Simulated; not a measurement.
Cell and atoms:

```yaml
crystal:
  lattice:
    - [4.15727, 0.00000, 0.00000]
    - [0.00000, 4.15727, 0.00000]
    - [0.00000, 0.00000, 8.56547]
  atoms:
    - { symbol: Sn, position: [0.00000, 0.00000, 0.00000] }
    - { symbol: F, position: [0.00000, 0.00000, 0.22181] }
    - { symbol: F, position: [0.50000, 0.50000, 0.27819] }
    - { symbol: F, position: [0.00000, 0.50000, 0.00000] }
    - { symbol: F, position: [0.50000, 0.00000, 0.00000] }
    - { symbol: Sn, position: [0.50000, 0.50000, 0.50000] }
    - { symbol: F, position: [0.50000, 0.50000, 0.72181] }
    - { symbol: F, position: [0.00000, 0.00000, 0.77819] }
    - { symbol: F, position: [0.50000, 0.00000, 0.50000] }
    - { symbol: F, position: [0.00000, 0.50000, 0.50000] }
```

Question: Work out the structure from the coordinates.

Answer: It has the composition SnF$_{4}$. The lattice is body-centred tetragonal and the space group I4/mmm (No. 139). Cell content 2 Sn, 8 F; Z = 2. The polyhedra are SnF6 octahedra; they share corners. The coordination shell of Sn holds six F in a distorted octahedral arrangement at 1.90 to 2.08 Å. F takes two kinds of site: 4e with one Sn at 1.90 Å; 4c with two Sn in a linear arrangement at 2.08 Å. The contacts within bonding distance build SnF4 layers parallel to (001).

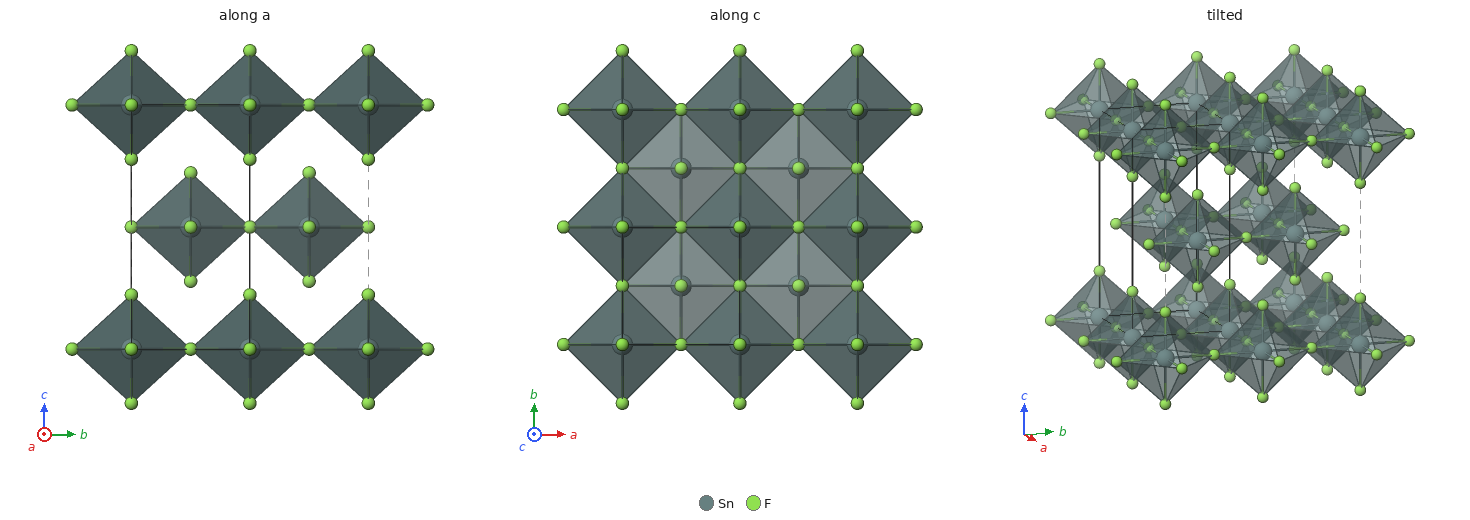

This polyhedral model is shown along the a axis, along the c axis and slightly off an axis. One conventional unit cell is drawn solid; the view covers 2×2×1 cells. Some neighbours outside the box are added. Colours: tin teal, fluorine green.

Origin of the cell: a structure based on an entry of the Crystallography Open Database. It was relaxed at fixed volume with DFT PBE+D3(BJ), scalar-relativistic, plane waves, PAW.

Timing: the PBE+D3(BJ) fixed-volume relaxation behind this (5 atoms in its input) took 41 s of wall time on one thread of Arm Neoverse V2. The command was `dft run input.yaml --threads 1 --pin off --max-ram 2560MiB --backend cpu --events-out ev --progress --plain --runs-dir out`. The host was shared, so the time is rough. The program was a development build.
